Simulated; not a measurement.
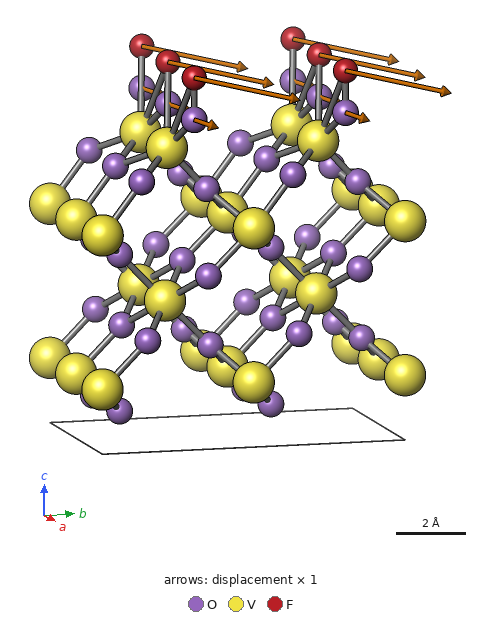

A constrained relaxation of a slab of composition V4O8F (cut from the Pnnm phase). The starting structure is drawn; orange arrows show the displacements, at their true length.

The picture is a ball-and-stick view of the 2 × 2 repeat of the cell, outlined in the plane, without the vacuum, seen slightly off an axis.

Case: F put at a top O site. The slab is the (0 0 1) face of VO2 with F on it. 6 atoms are held fixed.

Level of theory: DFT PBE, scalar-relativistic, plane waves, PAW. Set-up: plane-wave cutoff 420 eV; k-point mesh 10 × 6 × 1; occupations gaussian; smearing width 0.1 eV; collinear spin; dipole correction; atoms relaxed in a fixed cell; force threshold 0.03 eV/Å; at most 70 steps.

Question: Atoms of which element are displaced furthest, and by how much?

Answer: Fluorine: up to 3.33 Å, against 0.81 Å for oxygen.

Question: What happened in the run?

Answer: The F atom moves most: 3.33 Å at 76° to the normal (−c side). By element the largest moves are F 3.33 Å, O 0.81 Å, V 0.41 Å. The cell stays as it was. Among the contacts that change: F–V 4.945 → 2.097 Å, F–O 1.240 → 2.571 Å, F–V 2.725 → 3.927 Å, O–V 1.747 → 2.095 Å. New near contacts form, among them: F–V (4.95 → 2.10 Å). Near contacts open, among them: F–O (1.24 → 2.57 Å). Among the angles between lasting bonds that change: O–V–O 104.6° → 81.2°, O–V–O 98.1° → 78.7°, O–V–O 85.9° → 98.7°. After 24 geometry steps the energy has fallen by 4.104 eV per cell of the calculation. Largest force component left free by the constraints: 12 eV/Å at the start, 0.0059 eV/Å at the end. The program noted that the starting moments weren't kept.

Limits of the set-up: the periodic images lie only 2.8 Å apart, so the values are limited by the cell's size.

Run time: the PBE relaxation behind this (13 atoms in its input) needed 38 min (wall time) on 2 threads of Arm Neoverse V1, with a peak memory of 1.5 GiB. The command was `dft run input.yaml --threads 2 --pin off --max-ram 5120MiB --backend cpu --events-out ev --progress --plain --runs-dir out`. The host was shared with other jobs. The program was a development build.
